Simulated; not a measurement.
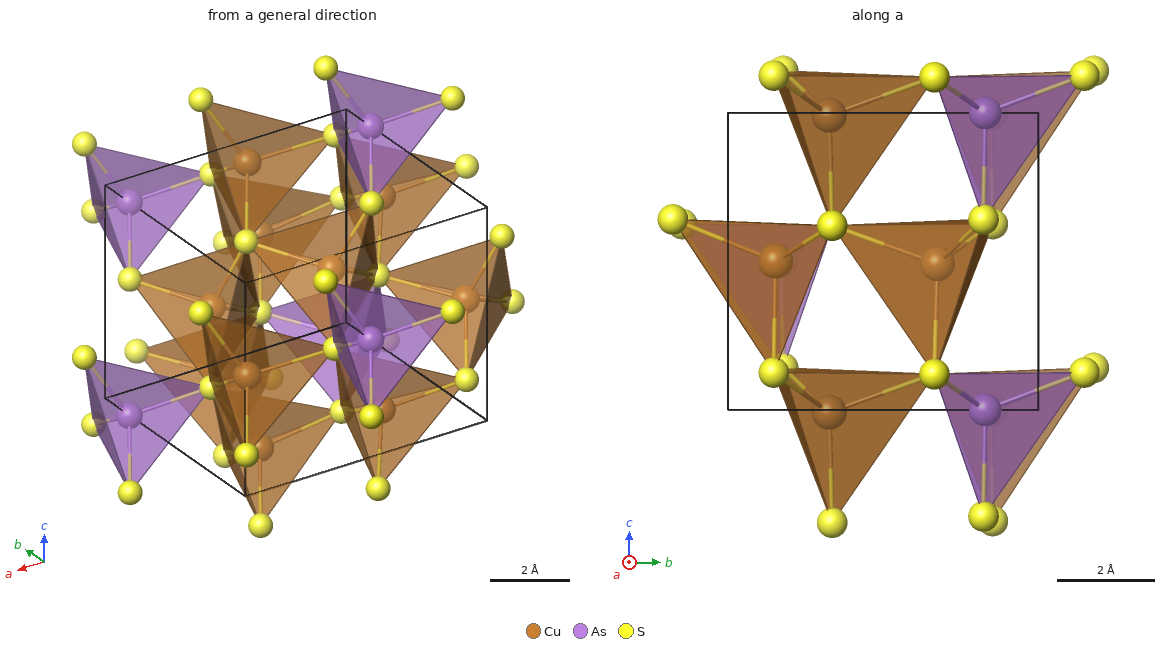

View from a general direction and along the a axis, drawn as a polyhedral model. The box is the conventional unit cell; atoms on or close to its faces, edges and corners are drawn wherever they repeat. Some atoms of the next cells are drawn as well.

The cell is given by a = 7.43 Å, b = 6.46 Å, c = 6.18 Å, α = 90.00°, β = 90.00°, γ = 90.00°.

The composition is Cu₃AsS₄.

Give the space group.

Pmn2_1 (No. 31).

What does the coordination shell of As look like?

Each As has four S in a tetrahedral arrangement at about 2.2 Å.

How many neighbours does S have, and of what kind?

Three Cu and one As in a distorted tetrahedral arrangement (about 2.3 to 2.4 Å to Cu, 2.2 Å to As).

How do the bonded atoms link up through the crystal?

The bonds build a three-dimensional framework.

State the type of polyhedra and their mode of sharing.

The polyhedra are AsS4 tetrahedra and CuS4 tetrahedra; they share corners.

Provenance: a structure as deposited in the Crystallography Open Database, scaled to 100.9 % of the listed volume; not relaxed. It went into a calculation with the program.

Cost: the run behind this (16 atoms in its input) took 5.1 min (wall time) on one thread (processor not recorded). The program was a development build.
